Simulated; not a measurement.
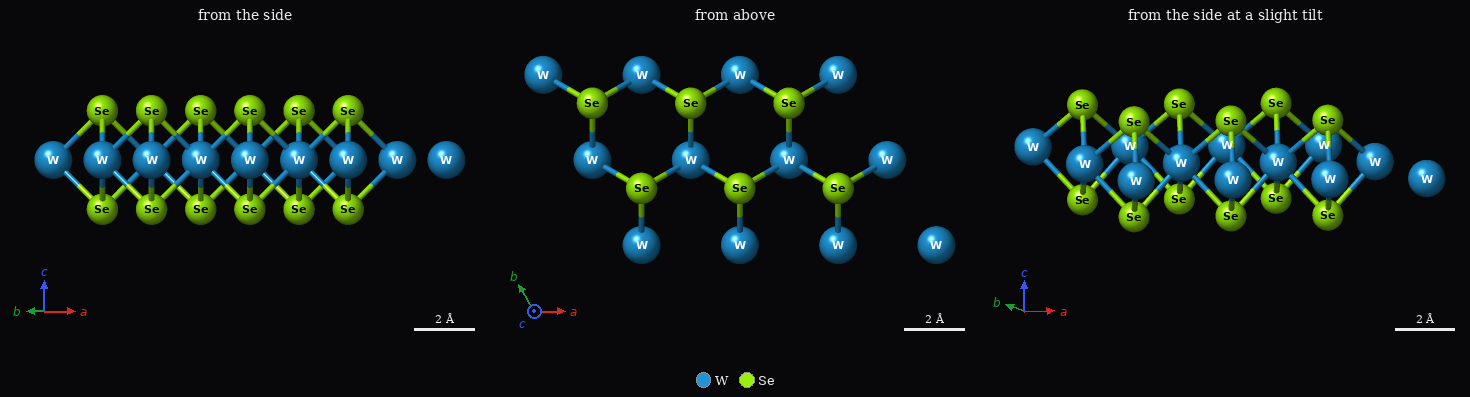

A ball-and-stick picture of a periodic sheet, seen from the side, from above and from the side at a slight tilt. The surface normal points up in side views; the vacuum is left out. 3×2 cells are drawn in the plane, with atoms at the edges repeated.

The cell holds 1 W, 2 Se.

How is each face terminated?

The top face ends in Se, the bottom face in Se. The two faces are alike.

What is the thickness of the slab?

About 3.3 Å from the lowest to the highest atom.

What layers make up the slab, from top to bottom?

Three planes: Se / W / Se.

How are the atoms bonded?

The W atoms are each bonded to six Se in a trigonal prismatic arrangement at about 2.5 Å. Each Se is bonded to three W in a trigonal pyramidal arrangement at about 2.5 Å. Some metal-metal contacts may not be counted. The contacts within bonding distance build WSe2 layers parallel to the surface.

The initial geometry was a structure listed in the Materials Project. It was relaxed at fixed volume with DFT r2SCAN, scalar-relativistic, plane waves, PAW.

Run time: the r2SCAN fixed-volume relaxation behind this (3 atoms in its input) needed 2.7 min of wall time on one thread of Arm Neoverse V1. The command was `dft run input.yaml --threads 1 --pin off --max-ram 2560MiB --backend cpu --events-out ev --progress --plain --runs-dir out`. The host was shared, and the program was a development build.
